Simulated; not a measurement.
The coordinates of a crystal:

```yaml
crystal:
  lattice:
    - [3.98761, 0.00000, 0.00000]
    - [0.00000, 2.88559, 0.00000]
    - [-0.18864, 0.00000, 3.98314]
  atoms:
    - { symbol: Cu, position: [0.00000, 0.14604, 0.75000] }
    - { symbol: Cu, position: [0.00000, 0.85396, 0.25000] }
    - { symbol: Cu, position: [0.50000, 0.64604, 0.75000] }
    - { symbol: Cu, position: [0.50000, 0.35396, 0.25000] }
```

Question: Give a crystallographic description of this input.

Answer: The element is copper. The structure has C2/c (No. 15) symmetry and a base-centred monoclinic lattice. The cell holds four atoms. The numbers of neighbours within bonding distance are Cu 2. Some metal-metal contacts may not be counted.

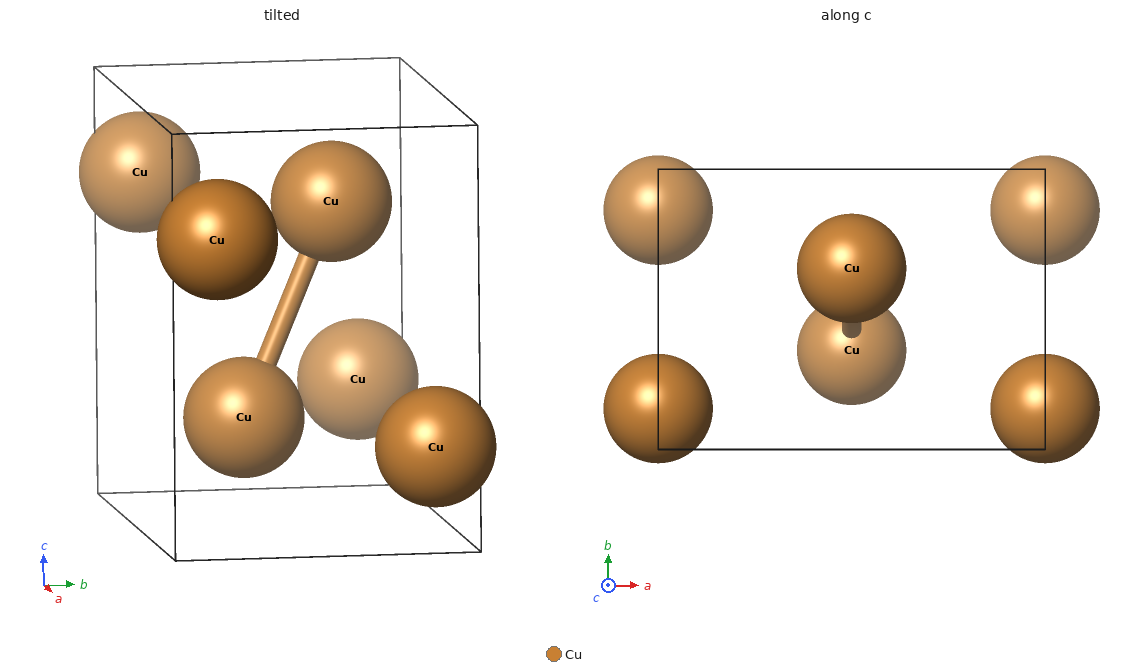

This ball-and-stick model is shown slightly off an axis and along the c axis. The wireframe shows the conventional unit cell. Colours: copper orange.

The initial geometry was a structure listed in the Materials Project. The cell was then strained or its atoms displaced on purpose. An electronic-structure calculation with the program was run on it.

At this level of theory the run's own cell isn't at rest (compressed, at 11 GPa and forces up to 2.0 eV/Å), so its distances can differ from those at equilibrium, the more so the softer the solid.

Time and hardware: the PBEsol single point behind this (2 atoms in its input) took 18 s (wall time) on 2 threads of Intel Xeon Platinum 8488C (Sapphire Rapids), with a peak memory of 0.84 GiB. Launch command: `dft run input.yaml --threads 2 --pin off --max-ram 5120MiB --backend cpu --events-out ev --progress --plain --runs-dir out`. The host was shared with other jobs. The program was a development build.
